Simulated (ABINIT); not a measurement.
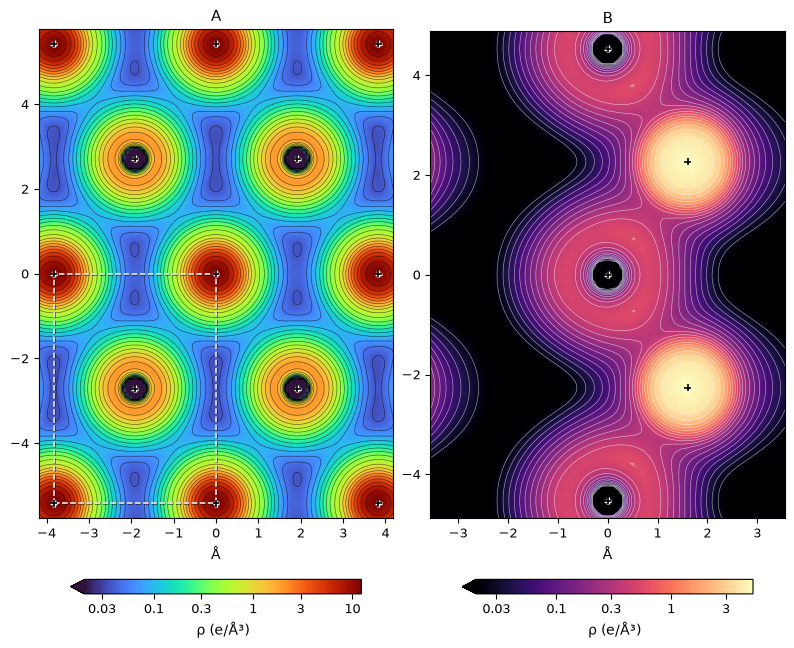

The valence charge density (pseudo) of 2 systems, each on a plane through atoms (crosses mark nuclei in the plane).

The calculation used Kohn-Sham DFT of a periodic cell, r2SCAN, JTH PAW PBE v2.0 (ABINIT).

System 1: CdTe, the (011) plane of the conventional cell. Space group F-43m; computed pressure about 3 GPa in this cell.

System 2: TlCl, the (011̄) plane of the conventional cell. Space group Pm-3m.

```
CELL_PARAMETERS angstrom
3.83400 0.00000 0.00000
0.00000 3.83400 0.00000
0.00000 0.00000 3.83400
ATOMIC_POSITIONS crystal
Tl 0.00000 0.00000 0.00000
Cl 0.50000 0.50000 0.50000
```

Question: Which map belongs to which system?

Answer: Panel A is system 2, TlCl: the plane holds Tl and Cl. Tl–Cl (3.32 Å): the density is about 0.1 e/Å³ at the midpoint. Panel B is system 1, CdTe: the plane holds Te and Cd. Cd–Te (2.78 Å): ρ at the midpoint is about 0.36 e/Å³.

Of two timed runs behind this (r2SCAN single point; inputs of 2 atoms), the shorter needed 2.7 min of wall time and the longer 3.3 min, on one thread of Arm Neoverse V1. Launch command: `abinit run.abi > log 2>&1`. The hosts were shared with other jobs.
